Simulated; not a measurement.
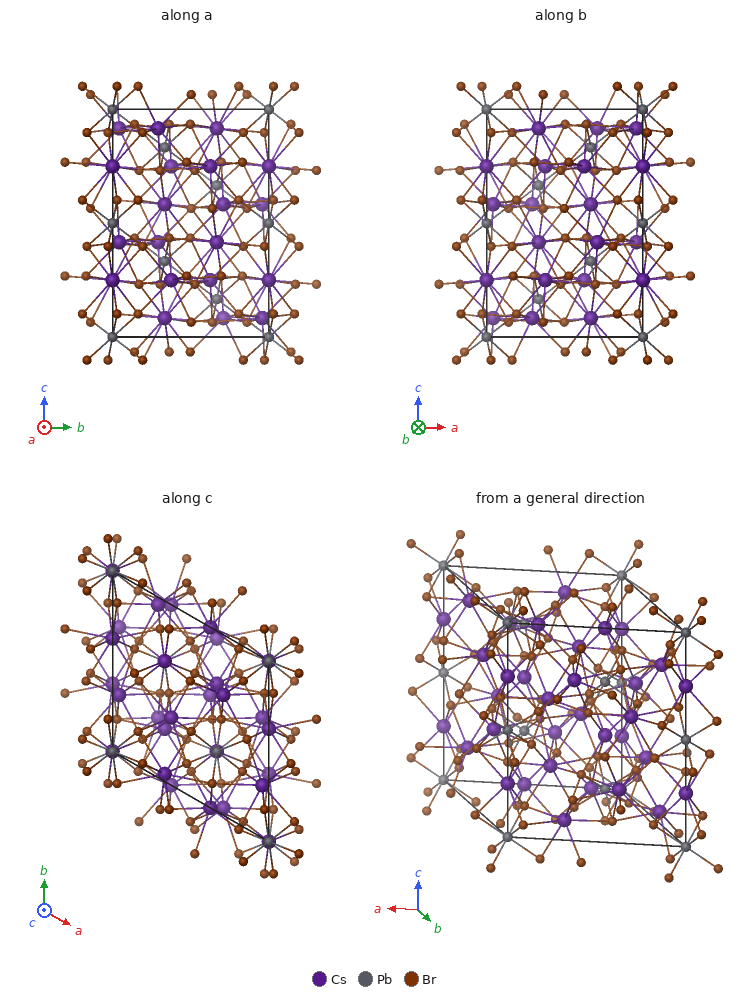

Crystal structure, ball-and-stick style, seen along the a axis, along the b axis, along the c axis and from a general direction. The frame is the conventional unit cell; atoms at its boundary are shown with their periodic copies. Some atoms of the next cells are drawn as well.

Counted as bonded: Br–Cs up to 4.65 Å, Br–Pb up to 3.46 Å (cut-off distances).

The composition is Cs4PbBr6.

**What is Pb bonded to?**

Six Br in an octahedral arrangement.

**How many neighbours does Br have, and of what kind?**

Five Cs and one Pb in a distorted octahedral arrangement.

**What is the topology of the bonding, in broad terms?**

With all bonds counted the structure is a three-dimensional framework. Leaving out the bonds to Cs, what remains is separate PbBr6 groups.

Its origin is a measured structure from the Crystallography Open Database. Earlier steps of the study may have refined or changed the cell and positions. A calculation with the program used it as input.

The run behind this (22 atoms in its input) took 68 s on one thread of Arm Neoverse V2. Launch command: `dft run input.yaml --threads 1 --pin off --max-ram 3072MiB --backend cpu --events-out ev --progress --plain --runs-dir out`. The host was shared, so the time is rough. The program was a development build.
